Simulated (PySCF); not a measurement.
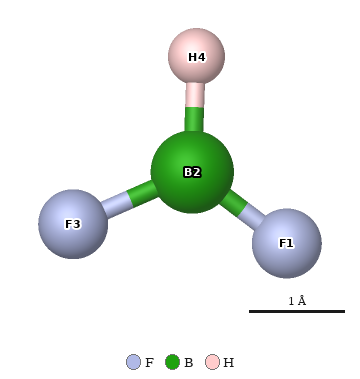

**Figure 1.** The structure (ball-and-stick view of the molecule without its box, seen on its broad side; atoms are numbered from 1 in the order of the input). Bond lengths as drawn: B–F 1.25 to 1.37 Å and B–H 1.22 Å.

# BHF2: charges calculation

System: BHF2 (4 atoms in the cell).
Method: Kohn-Sham DFT of a periodic cell in Gaussian orbitals, PBE, cc-pvdz (all-electron), no spin polarisation (PySCF 2.14.0).

It belongs to a series of runs on one base structure; here: atoms moved at random by about 0.05 A.

**The program's output**
```
Discarded 0 diffused primitive functions, 0 contracted functions

******** <class 'pyscf.pbc.df.df.GDF'> ********
auxbasis = None
exp_to_discard = 0
len(kpts) = 1
Drop 0 primitive fitting functions
make aux basis, num shells = 81, num cGTOs = 233
auxcell.rcut 17.28938656081145

******** <class 'pyscf.pbc.df.rsdf_builder._RSGDFBuilder'> ********
mesh = [33 31 31] (31713 PWs)
ke_cutoff = 9.826740333939915
omega = 0.3884892603725197
exclude_d_aux = True
exclude_dd_block = True
j2c_eig_always = False
has_long_range = True

******** <class 'pyscf.pbc.dft.krks.KRKS'> ********
method = KRKS
initial guess = minao
damping factor = 0
level_shift factor = 0
DIIS = <class 'pyscf.scf.diis.CDIIS'>
diis_start_cycle = 1
diis_space = 8
diis_damp = 0
SCF conv_tol = 1e-07
SCF conv_tol_grad = None
SCF max_cycles = 60
direct_scf = True
direct_scf_tol = 1e-13

******** PBC SCF flags ********
N kpts = 1
Exchange divergence treatment (exxdiv) = ewald
    madelung (= occupied orbital energy shift) = 0.13224932910137915
    Total energy shift due to Ewald probe charge = -1/2 * Nelec*madelung = -1.58699194922
DF object = <pyscf.pbc.df.df.GDF object>
XC functionals = pbe
small_rho_cutoff = 0
radial grids:
    Treutler-Ahlrichs [JCP 102, 346 (1995); DOI:10.1063/1.469408] (M4) radial grids

becke partition: Becke, JCP 88, 2547 (1988); DOI:10.1063/1.454033
pruning grids: <function nwchem_prune>
grids dens level: 3
symmetrized grids: False
atomic radii adjust function: <function treutler_atomic_radii_adjust>
Set gradient conv threshold to 0.000316228

******** <class 'pyscf.pbc.df.rsdf_builder._RSNucBuilder'> ********
mesh = [43 39 39] (65403 PWs)
ke_cutoff = 16.491259992236976
omega = 0.5109509378179604
exclude_d_aux = False
exclude_dd_block = True
j2c_eig_always = False
has_long_range = True
tot grids = 52342
cell vol = 9798.58169  sum(weights) = 9872.08518
nelec by numeric integration = 23.999997314678737
init E= -225.323901589656
  HOMO = -0.365968929474  LUMO = -0.0523379885819  gap/eV = 8.53433
nelec by numeric integration = 23.999996735228862
cycle= 1 E= -224.951649586872  delta_E= 0.372  |g|= 0.59  |ddm|= 1.93
  HOMO = -0.225446742235  LUMO = -0.0108936594308  gap/eV = 5.83829
nelec by numeric integration = 23.999997564809107
cycle= 2 E= -224.780554561414  delta_E= 0.171  |g|= 1.18  |ddm|= 1.07
  HOMO = -0.303053657566  LUMO = -0.02522124712  gap/eV = 7.56020
nelec by numeric integration = 23.99999699623646
cycle= 3 E= -225.006999290888  delta_E= -0.226  |g|= 0.0875  |ddm|= 0.743
  HOMO = -0.307083589438  LUMO = -0.0303545096207  gap/eV = 7.53018
nelec by numeric integration = 23.999997015321647
cycle= 4 E= -225.008044615613  delta_E= -0.00105  |g|= 0.049  |ddm|= 0.0804
  HOMO = -0.310957042838  LUMO = -0.0321309272034  gap/eV = 7.58725
nelec by numeric integration = 23.999997013425517
cycle= 5 E= -225.008437307445  delta_E= -0.000393  |g|= 0.00554  |ddm|= 0.0308
  HOMO = -0.309960492638  LUMO = -0.0313244561443  gap/eV = 7.58207
nelec by numeric integration = 23.999997012604858
cycle= 6 E= -225.008444494724  delta_E= -7.19e-06  |g|= 0.00094  |ddm|= 0.00526
  HOMO = -0.310015126629  LUMO = -0.0314317949711  gap/eV = 7.58064
nelec by numeric integration = 23.99999701216253
cycle= 7 E= -225.008444657236  delta_E= -1.63e-07  |g|= 0.000169  |ddm|= 0.000972
  HOMO = -0.310025383623  LUMO = -0.0314224646441  gap/eV = 7.58117
nelec by numeric integration = 23.999997012094163
cycle= 8 E= -225.00844466338  delta_E= -6.14e-09  |g|= 1.71e-05  |ddm|= 0.000147
  HOMO = -0.310027709365  LUMO = -0.0314265565621  gap/eV = 7.58112
```

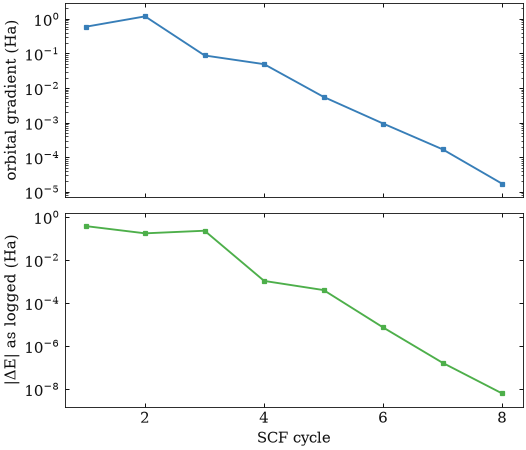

**Figure 2.** Convergence of the self-consistent field: orbital gradient and size of the energy change against the SCF cycle. The residual comes down, with one marked jump up, by a factor of about 2, at step 2.

```
nelec by numeric integration = 23.99999701208276
Extra cycle  E= -225.008444663356  delta_E= 2.4e-11  |g|= 2.3e-05  |ddm|= 3.49e-05
converged SCF energy = -225.008444663356
levels (eV)
k  0.0000  0.0000  0.0000   -661.458 -660.472 -179.963 -31.606 -29.642 -14.201 -12.593 -12.165 -11.953 -9.880 -9.536 -8.436 -0.855 2.363 3.420 4.716 6.809
Mulliken charges [ 0.04326  0.16011 -0.10206 -0.10131]
 ** Mulliken pop on meta-lowdin orthogonal AOs **
 ** Mulliken pop  **
pop of  0 F 1s            1.99996
pop of  0 F 2s            1.73918
pop of  0 F 3s            0.00183
pop of  0 F 2px           1.79239
pop of  0 F 2py           1.82775
pop of  0 F 2pz           1.80975
pop of  0 F 3px           0.00116
pop of  0 F 3py           0.00132
pop of  0 F 3pz           0.00112
pop of  0 F 3dxy          0.00196
pop of  0 F 3dyz          0.00031
pop of  0 F 3dz^2         0.00080
pop of  0 F 3dxz          0.00153
pop of  0 F 3dx2-y2       0.00176
pop of  1 B 1s            1.99958
pop of  1 B 2s            0.77511
pop of  1 B 3s            0.01109
pop of  1 B 2px           0.49655
pop of  1 B 2py           0.63370
pop of  1 B 2pz           0.55556
pop of  1 B 3px           0.03535
pop of  1 B 3py           0.01877
pop of  1 B 3pz           0.01269
pop of  1 B 3dxy          0.00461
pop of  1 B 3dyz          0.00098
pop of  1 B 3dz^2         0.00171
pop of  1 B 3dxz          0.00468
pop of  1 B 3dx2-y2       0.00341
pop of  2 F 1s            1.99997
pop of  2 F 2s            1.79740
pop of  2 F 3s            0.00177
pop of  2 F 2px           1.76962
pop of  2 F 2py           1.84094
pop of  2 F 2pz           1.83724
pop of  2 F 3px           0.00053
pop of  2 F 3py           0.00088
pop of  2 F 3pz           0.00068
pop of  2 F 3dxy          0.00123
pop of  2 F 3dyz          0.00020
pop of  2 F 3dz^2         0.00047
pop of  2 F 3dxz          0.00081
pop of  2 F 3dx2-y2       0.00093
pop of  3 H 1s            1.00345
pop of  3 H 2s            0.00693
pop of  3 H 2px           0.00024
pop of  3 H 2py           0.00119
pop of  3 H 2pz           0.00091
 ** Mulliken atomic charges  **
charge of    0F =     -0.18084
charge of    1B =      0.44622
charge of    2F =     -0.25266
charge of    3H =     -0.01271
```

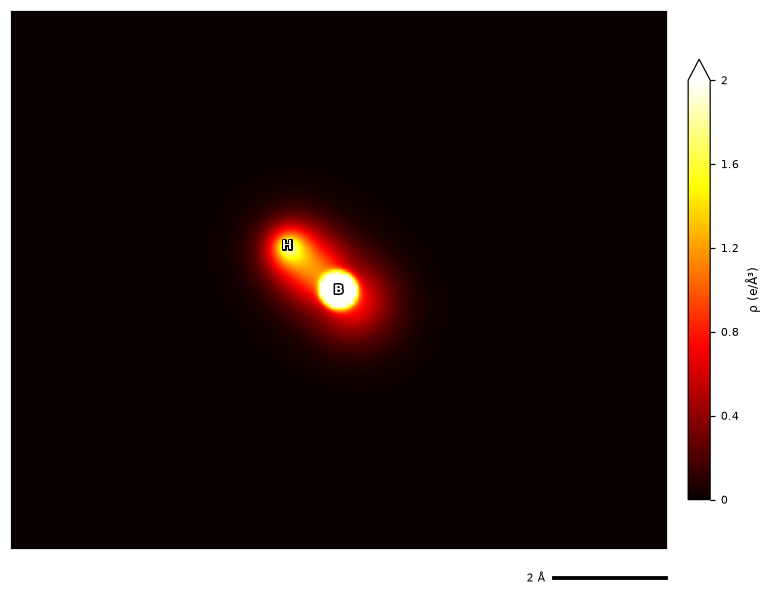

**Figure 3.** Total electron density on the (100) plane of the calculation cell, a cut from vacuum to vacuum. Atoms in the plane: B and H. B–H (1.22 Å): the density is about 1.2 e/Å³ at the midpoint. The density dies away to nearly zero in the vacuum. The calculation treats all electrons.

This output came from the following input.

**Input**
```python
import json
import numpy as np
from pyscf.pbc import gto, scf, dft, df

cell = gto.Cell()
cell.basis = 'cc-pvdz'
cell.fromfile('BHF2.cif')
cell.exp_to_discard = 0
cell.precision = 1e-08
cell.max_memory = 2520  # MB
cell.verbose = 4
cell.build()

res = {}
kpts = cell.make_kpts([1, 1, 1])
mf = dft.KRKS(cell, kpts, xc='pbe')
mf = mf.density_fit()
mf.with_df._cderi_to_save = 'cderi.h5'
mf.with_df.build(j_only=False)
mf.conv_tol = 1e-07
mf.max_cycle = 60

mf.kernel()
res.update(converged=bool(mf.converged), e_tot=mf.e_tot, nelec=cell.nelectron, nao=cell.nao, mesh=list(map(int, cell.mesh)), a=cell.lattice_vectors().tolist(), coords=cell.atom_coords().tolist(),
           mo_energy=[np.real(x).tolist() for x in mf.mo_energy], mo_occ=[np.real(x).tolist() for x in mf.mo_occ])
res.update(kpts=cell.get_scaled_kpts(kpts).tolist())
res['parts'] = {k: float(np.real(v)) for k, v in mf.scf_summary.items() if np.isscalar(v)}
json.dump(res, open('results.json', 'w'))
if not mf.converged:
    raise SystemExit('SCF not converged')

print('levels (eV)')
for i, kp in enumerate(res['kpts'][:40]):
    print('k %7.4f %7.4f %7.4f  ' % tuple(kp), ' '.join('%.3f' % (x * 27.211386) for x in res['mo_energy'][i][:17]))

# Mulliken populations
dm, s = np.asarray(mf.make_rdm1()), np.asarray(mf.get_ovlp())
sites = cell.aoslice_by_atom()[:, 2:]
tot = np.einsum('kij,kji->i', dm, s).real / len(kpts)
res['mulliken'] = [cell.atom_charge(i) - tot[a0:a1].sum() for i, (a0, a1) in enumerate(sites)]
print('Mulliken charges', np.round(res['mulliken'], 5))
res['meta_lowdin'] = mf.mulliken_meta()[1].tolist()

# density on a uniform mesh
grids = dft.gen_grid.UniformGrids(cell)
grids.mesh = [61, 57, 57]
grids.build()
ni = dft.numint.KNumInt()
rho = [ni.get_rho(cell, x, grids, kpts) for x in [dm]]
np.save('rho.npy', np.reshape(rho, (-1, *grids.mesh)))
res['done'] = True
json.dump(res, open('results.json', 'w'))
```

**File BHF2.cif**
```
data_BHF2
_cell_length_a 12.00000000
_cell_length_b 11.00000000
_cell_length_c 11.00000000
_cell_angle_alpha 90.00000000
_cell_angle_beta 90.00000000
_cell_angle_gamma 90.00000000
_space_group_name_H-M_alt 'P1'
_space_group_name_Hall 'P 1'
_space_group_IT_number 1
loop_
_space_group_symop_operation_xyz
'x,y,z'
loop_
_atom_site_label
_atom_site_type_symbol
_atom_site_symmetry_multiplicity
_atom_site_Wyckoff_symbol
_atom_site_fract_x
_atom_site_fract_y
_atom_site_fract_z
_atom_site_occupancy
F1 F 1 a 0.5928320000 0.5621950000 0.4530840000 1
B1 B 1 a 0.5018970000 0.5187890000 0.4877630000 1
F2 F 1 a 0.4042670000 0.5725840000 0.4511370000 1
H1 H 1 a 0.4926520000 0.4351450000 0.5597590000 1
```

Run as:
```bash
OMP_NUM_THREADS=2 python -u run.py > log
```

**Key numbers**

```tsv
quantity	value
outcome	converged
electrons in bands	24
free energy	−6122.7917 eV
total energy	−6122.7917 eV
Fermi energy of the self-consistent step	−8.436 eV
gap on the k-point mesh	7.58 eV
hardware	2 threads of Intel Xeon @ 2.50GHz (Skylake/Cascade Lake), 189 GiB of memory available, shared host
wall time	19 s (CPU time 30 s)
peak memory	1.2 GiB
```
